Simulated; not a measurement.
LiGe$_{4}$Se$_{8}$ (cell charge +1, with a compensating background) (cell with a defect)

```
Ge Se Li
1.0
    -3.02103   -3.02103    4.85150
    -3.02103   -3.02103   -4.85150
     6.04205   -6.04205    0.00000
Ge Se Li
4 8 1
Cartesian
  -0.0931 -2.9634 2.3953
  -0.0147 -9.0002 2.3932
  -0.0498 -5.9849 0.0160
  2.9643 -8.9972 4.7715
  -1.4608 -7.3899 -1.3771
  4.4595 -7.4173 -1.2188
  1.5715 -7.5810 -3.5564
  -1.5048 -4.4738 1.1799
  -1.6878 -4.3711 -3.5514
  1.4038 -7.4980 1.1769
  1.3497 -4.5740 -1.3807
  1.4802 -10.5857 -1.2138
  -0.0648 -5.9730 4.8126
```

PAW files of the earlier set (soft_1).

Method: DFT PBE, scalar-relativistic, plane waves, PAW.

In a PAW calculation such maps are meaningful between the atoms, not at the nuclei.

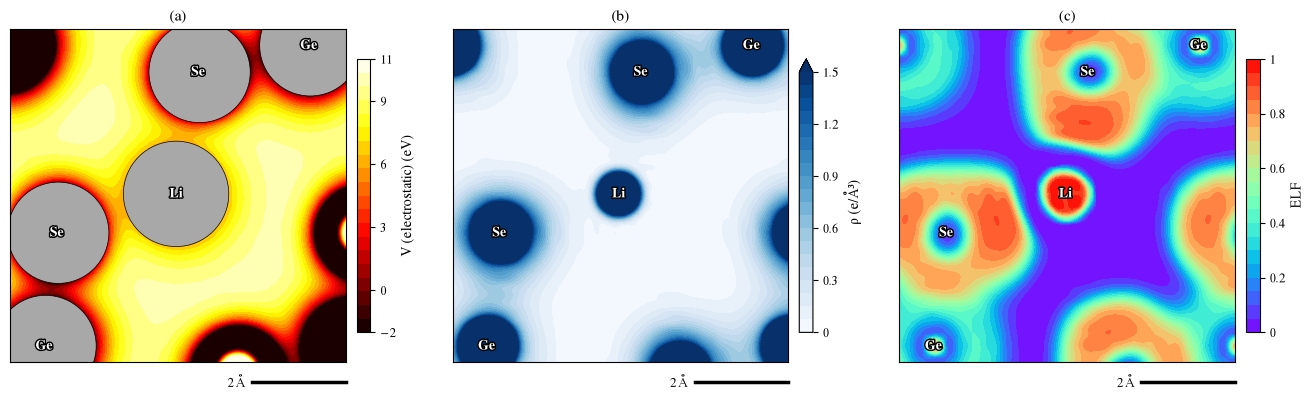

Figure 1. (a) electrostatic potential energy of an electron; (b) valence pseudo-density; (c) ELF on the (001) plane of the calculation cell. Grey discs cover the atomic cores in the potential map.

### What does the map show?

The plane passes through Ge, Se and Li nuclei. Li–Se (2.65 Å): ρ at the midpoint is about 0.25 e/Å³; the ELF is about 0.90 at the midpoint; a closed-shell, largely ionic contact. Ge–Se (2.43 Å): ρ at the midpoint is about 0.55 e/Å³; the ELF is about 0.75 at the midpoint. The density dies away to nearly zero in the voids. The features right at Ge and Li lie inside the PAW spheres, where the map follows smoothed inner orbitals and isn't to be read closely. Outside the cores the potential energy rises away from the atoms and is highest about 2.4 Å from the nearest atoms; its zero is arbitrary.

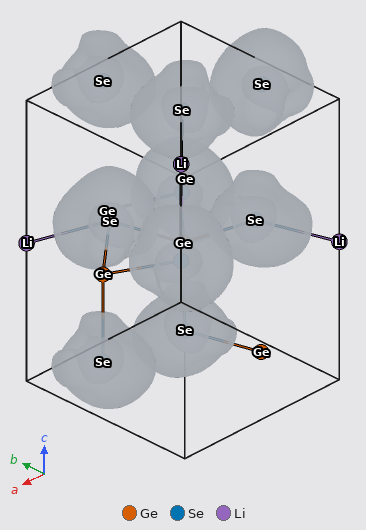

Figure 2. Isosurface of the ELF at 0.65 (grey), seen at an oblique angle. Core shells and regions of very low density are left out. Sticks mark near contacts.

### What do the ELF domains correspond to?

The surface consists of eight regions on Se in which the atom's valence shell and bonds are merged, counted in one cell of 13 atoms. Regions shared between cells count once. Along the contacts the grid gives the following. Ge–Se (2.39 Å): the ELF is about 0.75 at the midpoint. Li–Se (2.64 Å): the ELF is about 0.90 at the midpoint (an ionic contact with no shared pair).

### Does the calculation give a band gap?

It is gapped, with a Kohn–Sham gap of 1.5 eV on the k-point mesh (the band edges may lie off the mesh, which would make the gap smaller).

Cost: the PBE relaxation behind this (13 atoms in its input) took 4.1 min (wall time) on 4 threads of Intel Xeon Platinum 8488C (Sapphire Rapids), with a peak memory of 1.7 GiB. Command: `dft run input.yaml --threads 4 --pin off --max-ram 8192MiB --backend cpu --events-out ev --progress --plain --runs-dir out`. The host was shared with other jobs. The program was a development build.
